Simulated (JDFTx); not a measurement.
## Energy of Mo along an even scaling of the cell

System: Mo (Im-3m, 1 atom in the cell).
Method: Kohn-Sham DFT of a periodic cell, RPBE, PseudoDojo-SR-PBE-0.5-standard, no spin polarisation (JDFTx 1.7.0 (patched build)).

The 7 runs differ only in the geometry, by an even scaling of the cell at fixed fractional positions. The structure derives from a Materials Project entry.

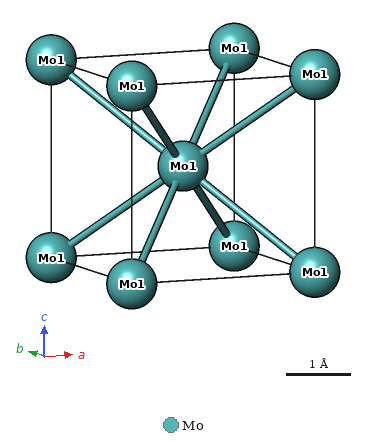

Figure 1. The structure of run 4 (ball-and-stick view of the cell 2 times as large as that of the calculation, set on its symmetry axes, seen slightly off an axis; atoms are numbered from 1 in the order of the input). An atom can appear more than once, as a periodic image.

## Input of run 4
```
lattice \
   -2.9929651906     2.9929651906     2.9929651906 \
    2.9929651906    -2.9929651906     2.9929651906 \
    2.9929651906     2.9929651906    -2.9929651906
coords-type Cartesian
ion Mo     0.0000000000     0.0000000000     0.0000000000 1

ion-species pseudo/Mo.upf
elec-cutoff 40
elec-ex-corr gga-x-rpbe gga-c-pbe
kpoint-folding 12 12 12
elec-smearing Fermi 0.0018374661
elec-n-bands 13
electronic-SCF nIterations 100 energyDiffThreshold 1e-09
electronic-minimize nIterations 30 energyDiffThreshold 1e-7
forces-output-coords Cartesian

dump-name run.$VAR
dump End Ecomponents EigStats BandEigs Kpoints Forces Stress ElecDensity Dtot KEdensity
```

Command:
```bash
jdftx -c 1 -i Mo.in -o Mo.out
```

Lattice vectors (Å) and fractional positions of run 4:
```
  -1.583809    1.583809    1.583809
   1.583809   -1.583809    1.583809
   1.583809    1.583809   -1.583809
Mo  0.000000  0.000000  0.000000
```

Run 6 differs from it as follows:
```diff
-   -2.9929651906     2.9929651906     2.9929651906 \
-    2.9929651906    -2.9929651906     2.9929651906 \
-    2.9929651906     2.9929651906    -2.9929651906
+   -3.0323508281     3.0323508281     3.0323508281 \
+    3.0323508281    -3.0323508281     3.0323508281 \
+    3.0323508281     3.0323508281    -3.0323508281
```

## Results, with one run withheld

```csv
run,volume per atom (Å³),"free energy per atom, from the lowest run given (meV)",pressure (GPa)
1,14.938,60.85,19.78
2,15.256,28.32,13.04
3,15.574,8.47,7.01
4,15.892,0.00,1.55
5,16.209,1.77,−3.33
6,16.527,?,?
7,16.845,32.05,−11.69
```

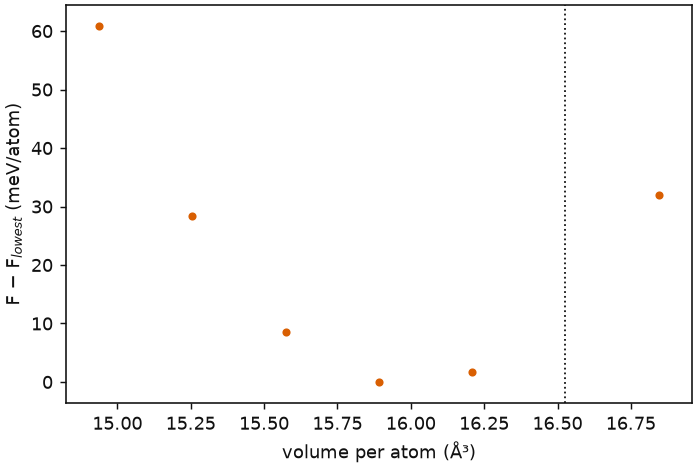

Figure 2. Free energy per atom of the runs given; the dotted line marks run 6.

Estimate the energy of run 6 from the others.

A cubic polynomial in V^(−2/3) (the Birch–Murnaghan form), fitted to the 6 runs given, misses them by under 0.01 meV per atom. With x = V^(−2/3) − 0.15905 Å⁻², it reads F = 2.0877 + 3426.4 x + 1.1405e+06 x² + 1.0668e+06 x³ (meV per atom). At run 6 it gives 12.76 meV per atom, and the run itself gives 12.77. The slope of the fit gives a pressure −dF/dV of −7.70 GPa there, and the run prints −7.75 GPa. The fit has its minimum at 15.992 Å³ per atom, where V d²F/dV² gives 251 GPa: the bulk modulus at this level, since symmetry fixes the shape and the positions.

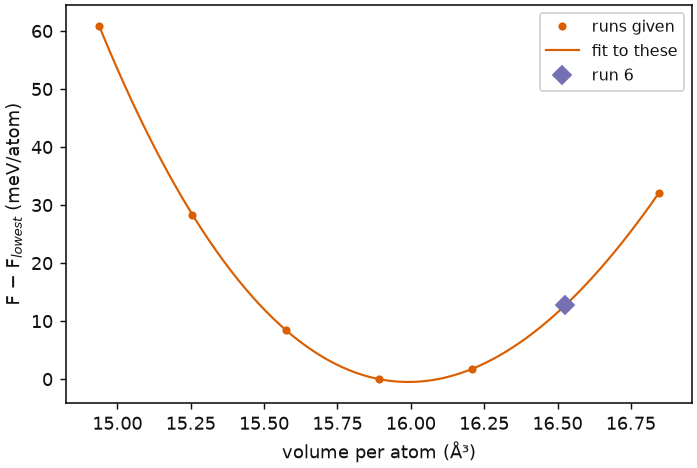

Figure 3. The fit and the withheld run.

## Some lines of the output (run 6)
```
[...]
unit cell volume = 111.532
     Etot =      -68.4583919155392095
        F =      -68.4584915570292623
	HOMO-LUMO gap: +0.002021
	Optical gap  : +0.018613 at state 59 ( [ +0.250000 +0.333333 -0.333333 ] spin 0 )
```

Time and hardware: 7 timed runs behind this (RPBE equation of state) took 16 to 19 s of wall time each (median 18 s), on one thread of Intel Xeon Platinum 8488C (Sapphire Rapids). The hosts were shared, so the times are rough.
